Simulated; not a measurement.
InAgS₂ (space group R-3m, No. 166). Coordinates: a calculation's input that goes back to an entry of the Crystallography Open Database (an earlier step may have relaxed or displaced it).

```xyz
12
Lattice="3.7599 0.0000 0.0000 -1.8799 3.2562 0.0000 0.0000 0.0000 19.3643" Properties=species:S:1:pos:R:3 pbc="T T T"
In    0.0000    0.0000    0.0000
Ag    1.8799    1.0854   16.1369
S     0.0000    0.0000   14.2327
S     0.0000    2.1708   18.0410
In    1.8799    1.0854    6.4548
Ag    0.0000    2.1708    3.2274
S     1.8799    1.0854    1.3232
S     0.0000    0.0000    5.1315
In    0.0000    2.1708   12.9095
Ag    0.0000    0.0000    9.6821
S     0.0000    2.1708    7.7780
S     1.8799    1.0854   11.5863
```

Bonds are taken as Ag–S below 3.2 Å and In–S below 2.9 Å; no other contact counts. Simplification: prune 0- and 1-connected atoms, fold 2-connected ones into links.

What net does this leave?

The result is a uninodal 6-connected, three-periodic net: In, Ag and S are 6-connected nodes. It is the pcu net, known from NaCl, ReO3 and the B-X framework of perovskite. It is a single net, without interpenetration.

```json
{"node": "In, Ag and S", "links": "6", "point symbol": "4¹²·6³", "coordination sequence": "6 18 38 66 102"}
```

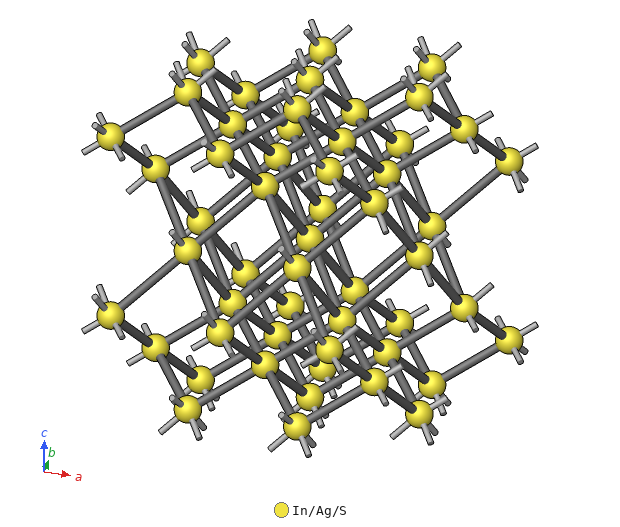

Nodes are coloured by topological kind. Edges to nodes outside the piece are drawn as stubs.

The PBE single point behind this (4 atoms in its input) took 3.2 s (wall time) on one thread (processor not recorded). The program was a development build.
